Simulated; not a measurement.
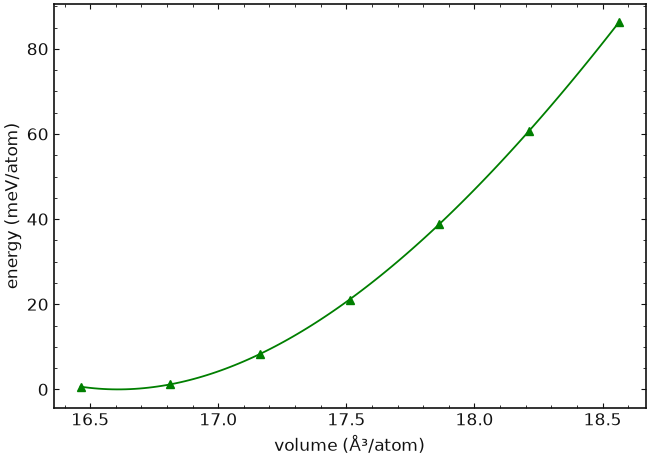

The plot gives the computed energy against volume.

Method: all-electron LAPW DFT, no spin polarisation; energies at scaled volumes of the given cell, shape and fractions fixed, counted from the fit's minimum, third-order Birch-Murnaghan fit. Level: LDA.

### For which of these solids was it computed?
A. MoS₂, R3m (No. 160)
B. InPd, Pm-3m (No. 221)
C. Ge, Cmcm (No. 63)

B, InPd: energy from 0.63 meV/atom to 86.22 meV/atom, V0 16.61 Å³/atom, B0 156 GPa. The others give: MoS₂, energy from 0.23 meV/atom to 44.99 meV/atom, V0 17.46 Å³/atom, B0 163 GPa; Ge, energy from 0.11 meV/atom to 23.04 meV/atom, V0 17.98 Å³/atom, B0 80.2 GPa.

For Ge, limits of the calculation: the atomic fractions, and in a volume scan the shape, are frozen while scaling, which makes layered, chain and framework solids too stiff.

For MoS₂, limits of the calculation: the atomic fractions, and in a volume scan the shape, are frozen while scaling, which makes layered, chain and framework solids too stiff.

Time and hardware: 3 timed runs behind this (LDA equation of state; inputs of 2 to 3 atoms) took 2.2 to 5.5 min of wall time each, on 1 to 2 threads of various AMD EPYC and Arm Neoverse processors. The hosts were shared, and the program was a development build.
